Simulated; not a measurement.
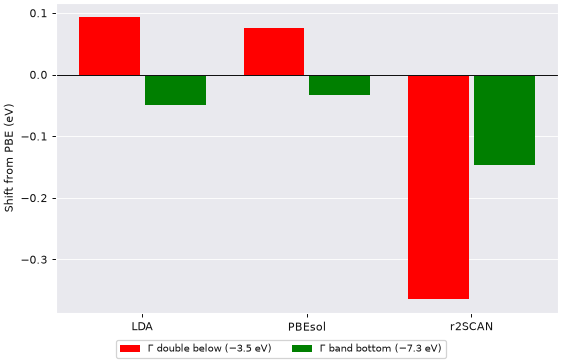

Levels near the Fermi level of bcc Ag, space group Im-3m, 1 atom in the primitive cell (cubic a = 3.311 Å), a metal, by four methods on one cell, as shifts from PBE. Each level is counted from the Fermi level of its run and named by k point, degeneracy (spin aside) and side; the legend gives its PBE energy; the band bottom is the lowest valence level above the core-like shells.

Which method departs most from PBE, and how?

r2SCAN: it moves Γ double below by −0.36 eV and Γ band bottom by −0.15 eV. At these levels the other methods stay within 0.09 eV of PBE.

How does the occupied bandwidth compare?

The Fermi level lies 7.37 eV (LDA), 7.32 eV (PBE), 7.35 eV (PBEsol) and 7.46 eV (r2SCAN) above the band bottom.

| method | Γ double below (eV) | Γ band bottom (eV) |
| --- | --- | --- |
| LDA | −3.37 | −7.37 |
| PBE | −3.46 | −7.32 |
| PBEsol | −3.38 | −7.35 |
| r2SCAN | −3.82 | −7.46 |

Settings. LDA: all-electron LAPW, 11×11×11 k mesh, Fermi-Dirac smearing of 0.05 eV. PBE: all-electron LAPW, 11×11×11 k mesh, Fermi-Dirac smearing of 0.05 eV. PBEsol: all-electron LAPW, 11×11×11 k mesh, Fermi-Dirac smearing of 0.05 eV. r2SCAN: all-electron LAPW, 11×11×11 k mesh, Fermi-Dirac smearing of 0.05 eV. No run carries moments or holds spin-orbit coupling.

The k mesh is thin for a metal, so its Fermi level is uncertain. This isn't the form of Ag at room conditions, which is fcc. The Fermi levels are those of this mesh and smearing.

Wall time of the runs: LDA single point, 3.9 s; r2SCAN single point, 5.3 s; PBE single point, 5.8 s; PBEsol band structure, 15 s. They ran on one thread of various AMD EPYC, Arm Neoverse and Intel Xeon processors. Launch command: `dft run input.yaml --threads 1 --pin off --max-ram 3072MiB --backend cpu --events-out ev --progress --plain --runs-dir out`. This isn't a like-for-like benchmark. The hosts were shared with other jobs. The program was a development build.
